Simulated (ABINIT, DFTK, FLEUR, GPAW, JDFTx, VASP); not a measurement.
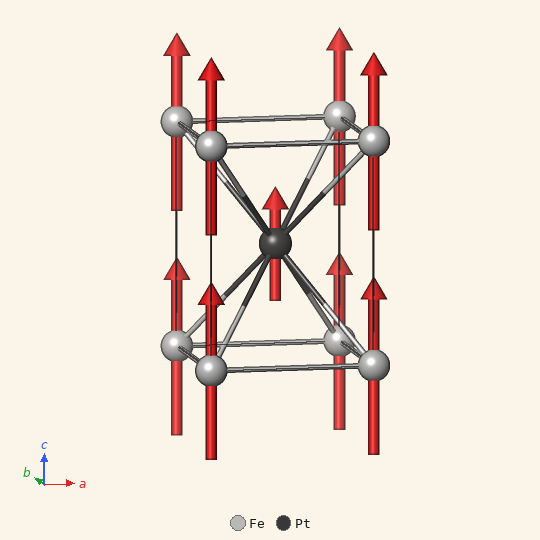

FePt, CuAu (L1₀) type, space group P4/mmm (No. 123), a = 2.724 Å, b = 2.724 Å, c = 3.720 Å, α = 90.00°, β = 90.00°, γ = 90.00°. The run's cell of 2 atoms, with the site moments from DFTK (PseudoDojo 0.4.1 standard) as arrows (above 0.25 μB; red up, blue down). The cell is a structure as deposited in the Crystallography Open Database.

One fixed geometry in six programs or potential sets. Alike in all runs: functional PBE; k mesh 10 × 10 × 7 on the run's cell of 2 atoms; occupations fermi-dirac, width 0.05 eV; collinear spin, ferromagnetic start; no spin-orbit coupling. All runs are metallic. A dash marks a pressure that wasn't computed or isn't reliable.

| program | pressure (GPa) | net moment (μB per cell of 2) |
| --- | --- | --- |
| DFTK (PseudoDojo 0.4.1 standard) | 4.1 | 3.36 |
| GPAW (PAW data 1.2.1) | 4.0 | 3.28 |
| ABINIT (JTH PAW PBE v2.0) | ? | ? |
| JDFTx (PseudoDojo 0.5 standard) | 4.1 | 3.36 |
| VASP (PBE potentials, release 64 Pt, Fe) | 3.0 | 3.27 |
| FLEUR (all-electron) | - | 3.28 |

> Estimate the row of ABINIT (JTH PAW PBE v2.0).

A pressure of 3.5 GPa and a moment of 3.29 μB. The other rows span 3.0 to 4.1 GPa and 3.27 to 3.36 μB.

> Is this cell larger or smaller than the equilibrium cell of this functional?

Smaller: all pressures given are positive (3.0 to 4.1 GPa), so its volume would grow.

Plane-wave pressures hold the error of each finite cutoff. Each run keeps the magnetic state that it reached from a ferromagnetic start.

Caveat: spin-orbit coupling is left out, which matters for Pt, if less for volumes and forces than for levels.

Wall-clock times with 2 atoms in the input: PBE single point in GPAW, 87 s on one thread. The times give a sense of scale. The hosts were shared with other jobs, which can slow a run.
